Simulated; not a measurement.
Dy

```yaml
crystal:
  lattice:
    - [4.00076, 0.00000, 0.00000]
    - [0.00000, 4.00076, 0.00000]
    - [0.00000, 0.00000, 4.00076]
  atoms:
    - { symbol: Dy, position: [0.00000, 0.00000, 0.00000] }
    - { symbol: Dy, position: [0.50000, 0.50000, 0.50000] }
```

Space group Im-3m; a cell that goes back to a database of computed crystals (as listed there, or changed since), not necessarily the ambient phase; the SCF solution may not be the lowest one; no Hubbard U on the f states and no spin–orbit coupling; the program warned that a lower state may break the symmetry; spin-polarised.

All numbers below come from an electronic-structure code, Kohn-Sham DFT of a periodic cell, PBE, built-in PAW.

Q: What will maps of the valence pseudo-density and spin density show?

A: Dy–Dy (3.46 Å): the density is about 0.09 e/Å³ at the midpoint.
The largest spin moments sit on Dy: +4.5 μB (×2) in one cell of 2 atoms: parallel main moments, as they must be, since the calculation's own cell holds one magnetic site. The cell of the calculation (1 atoms) carries 4.5 μB of net spin moment.

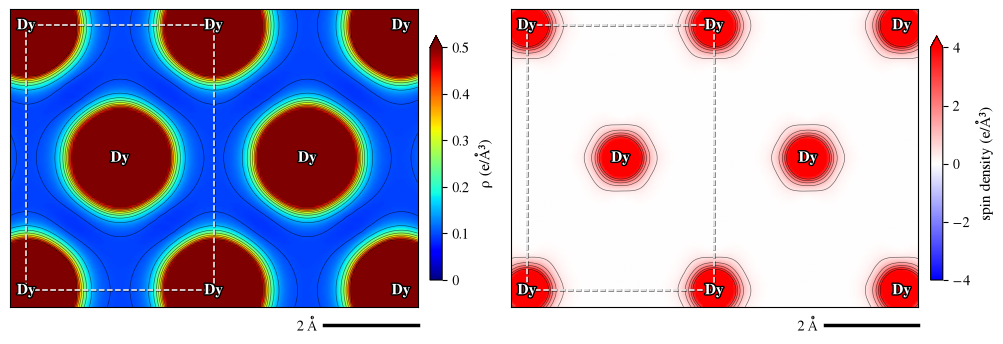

Computed valence pseudo-density and spin density on the (11̄0) plane of the conventional cell, in this order. 

The density is the valence pseudo-density of a PAW calculation; it isn't the true density close to the nuclei.

Timing: the PBE single point behind this took 11 s of wall time on 2 threads of Arm Neoverse V2, with a peak memory of 0.37 GiB. The command was `dft run input.yaml --threads 2 --pin off --max-ram 5120MiB --backend cpu --events-out ev --progress --plain --runs-dir out`. The host was shared with other jobs. The program was a development build.
